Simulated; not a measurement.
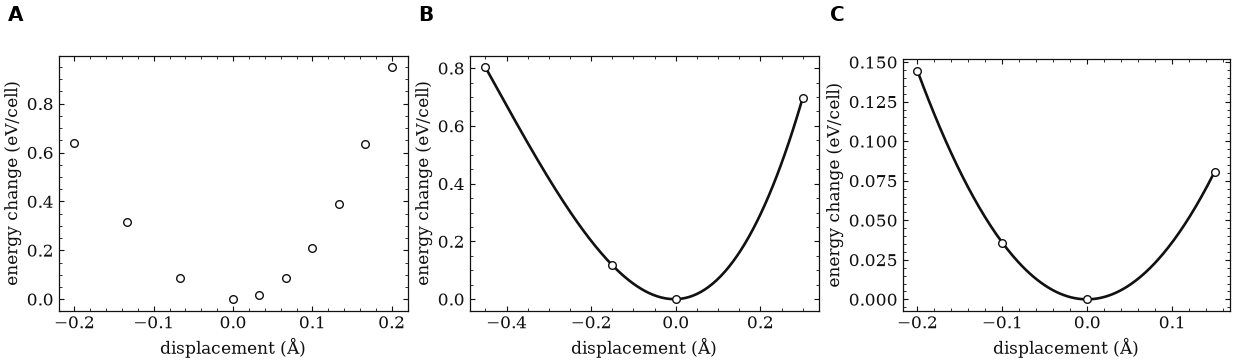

Each panel shows the energy change against displacement for one of these solids: C, P6_3/mmc (No. 194), 5.7 Å³/atom, direction [0.0, -0.94281, -0.33333], moved atom 5; Ge, Fd-3m (No. 227), 22.8 Å³/atom, direction [0.57735, 0.57735, 0.57735], moved atom 1; InGaP₂, R3m (No. 160), 23.6 Å³/atom, direction [1.0, 0.0, 0.0], moved atom 2.

Computed with an electronic-structure code: one atom of a crystal moved along a line, all else fixed, by plane-wave density functional theory with PAW datasets, free energies less that of the undisturbed cell, pressure positive in compression; scalar-relativistic. Level: r2SCAN, no spin polarisation.

> Which panel belongs to which solid?

A is C (energy change from 0.0000 eV/cell to 0.9485 eV/cell); B is Ge (energy change from 0.0000 eV/cell to 0.8027 eV/cell); C is InGaP₂ (energy change from 0.0000 eV/cell to 0.1445 eV/cell).

For C, limits of the calculation: reference crystal is not relaxed.

For Ge, limits of the calculation: gap closes along the scan on a mesh chosen for the insulator; narrow smearing for a metal.

For InGaP₂, limits of the calculation: reference crystal is not relaxed.

Cost: 18 of the runs behind this (r2SCAN single point; inputs of 4 to 8 atoms) took 2.9 s to 6.8 min of wall time each (median 35 s), on 1 to 2 threads of various Arm Neoverse and Intel Xeon processors. The hosts were shared with other jobs. The program was a development build.
